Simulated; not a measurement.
**A Fermi-surface study of ZnSnSb2 in space group P-4m2**

Input

```yaml
crystal:
  lattice:
    - [4.48564403, 0.0, 0.0]
    - [0.0, 4.48564403, 0.0]
    - [0.0, 0.0, 6.27554225]
  atoms:
    - { symbol: Zn, position: [0.0, 0.0, 0.0] }
    - { symbol: Sn, position: [0.5, 0.5, 0.5] }
    - { symbol: Sb, position: [0.0, 0.5, 0.22240342] }
    - { symbol: Sb, position: [0.5, 0.0, 0.77759658] }
basis:
  ecutwfc: 500
kpoints:
  mp_grid: { grid: [10, 10, 6] }
hamiltonian:
  xc: r2scan
scf:
  occupations: { method: gaussian, width: 0.05 }
output:
  forces: true
  eigenvalues: true
  eigenstates:
    nscf_kmesh: { grid: [26, 26, 20] }
    top_band: c6
    de_dk: true
    localisation: true
  stress: true
checkpoint:
  write: ck
  compress: false
  write_wavefunctions: false
  write_every: 100000
```

Command:

```sh
dft run input.yaml --threads 1 --pin off --max-ram 3072MiB --backend cpu --events-out ev --progress --plain --runs-dir out
```

All numbers here come from DFT r2SCAN, scalar-relativistic, plane waves, PAW; levels and slopes on a dense k mesh at the converged density. No spin polarisation. The levels come from a k mesh of 26×26×20 points. Cell and positions as given, without relaxation. The cell comes from a database of computed structures, not from a measurement.

### 1. The sheets

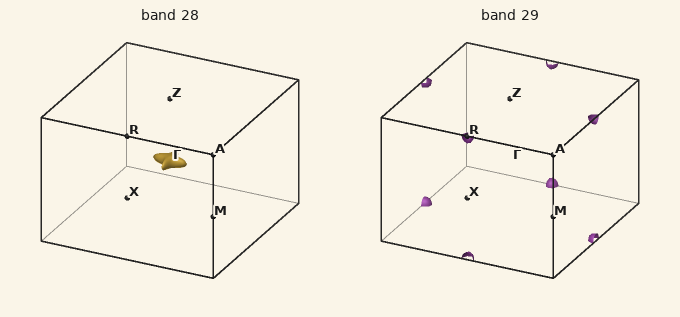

The figure shows the computed Fermi surface of this crystal. Each panel holds one band. The brighter face of a sheet looks towards empty states.

> Summarise the topology of this Fermi surface.

Two bands cross the Fermi level; this is a semimetal: only small electron and hole pockets. One further band (27) only grazes it, and is left out of the picture of the sheets.

Band 28: one hole pocket centred at Γ (0.08 % of the zone), only 40 meV deep.
Band 29: two electron pockets centred at R, no more than about three mesh steps wide (each 0.04 % of the zone).
A pocket cut by a face of the zone is counted once with the part on the opposite face.
The shape of the surface of all these bands changes its kind within 0.04 eV of this level, so small parts may appear, vanish, join or separate.

### 2. Cuts and bands

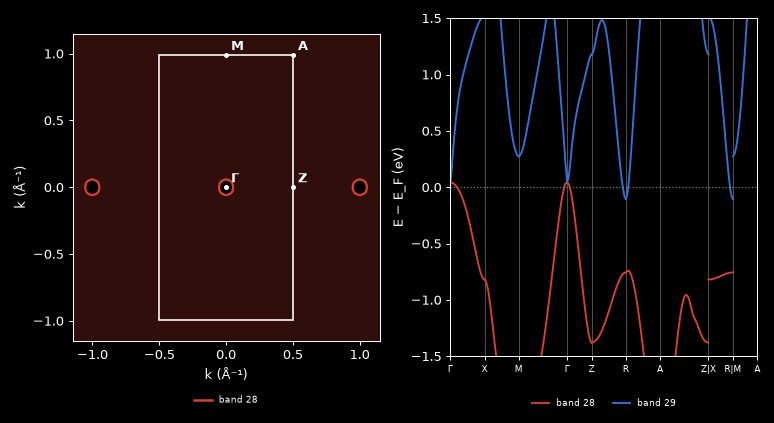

This crystal: cut through the Fermi surface in the plane through Γ, Z and M, filled states shaded, and the bands that cross the Fermi level.

> Give each band's level at the labelled points, in eV from the Fermi level.

```tsv
band	Γ	Z	M	A	R	X
band 28	+0.04	−1.38	below	below	−0.76	−0.82
band 29	+0.04	+1.18	+0.27	above	−0.10	above
```

Negative values are filled states; "above" and "below" lie outside the plotted window.

### 3. Nesting

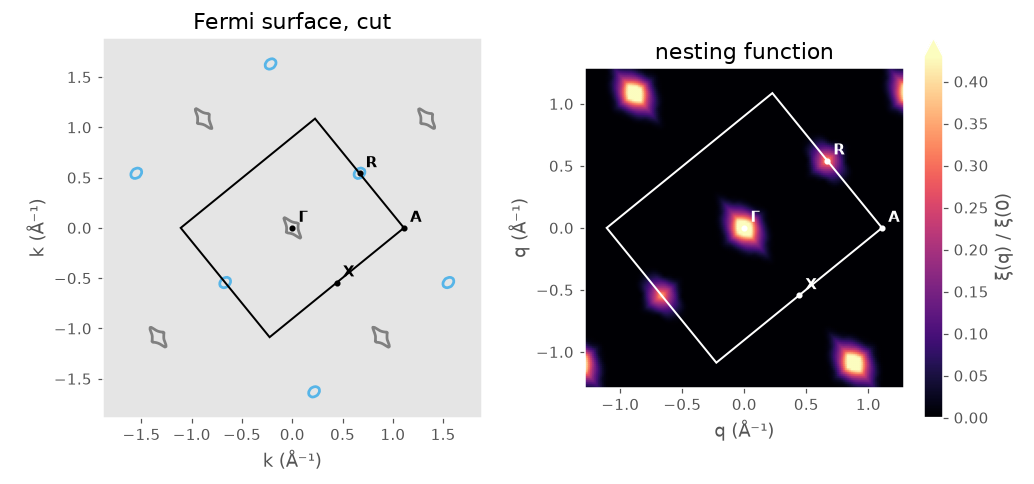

This crystal: a cut of the Fermi surface and the nesting function ξ(q) = Σ δ(ε_k) δ(ε_k+q) over all sheets (each δ a Gaussian as wide as the level changes between mesh points, at least 0.03 eV; heights depend on it), both in the plane through Γ, A and R.

> Where is the strongest nesting away from q = 0?

The highest maximum lies at R, at q = (0.00, −0.50, −0.50) in units of the primitive reciprocal vectors. It reaches 0.39 of the value at q = 0, against a mean of 0.01. A peak of ξ alone doesn't prove an instability there.

Semilocal functionals overstate band overlaps, so a small overlap like this can be a small gap in truth. Spin-orbit coupling is left out; with Sn and Sb it can split, shift or remove sheets. A band edge lies within 0.03 eV of the Fermi level, so pockets and density of states there aren't settled. Necks and pockets thinner than about two mesh steps aren't resolved, so separate pockets may in truth be joined.

Time for the whole run: 5.7 min on 1 thread of Intel(R) Xeon(R) 6975P-C (Granite Rapids), with other jobs on the host, peak memory 3 GiB.
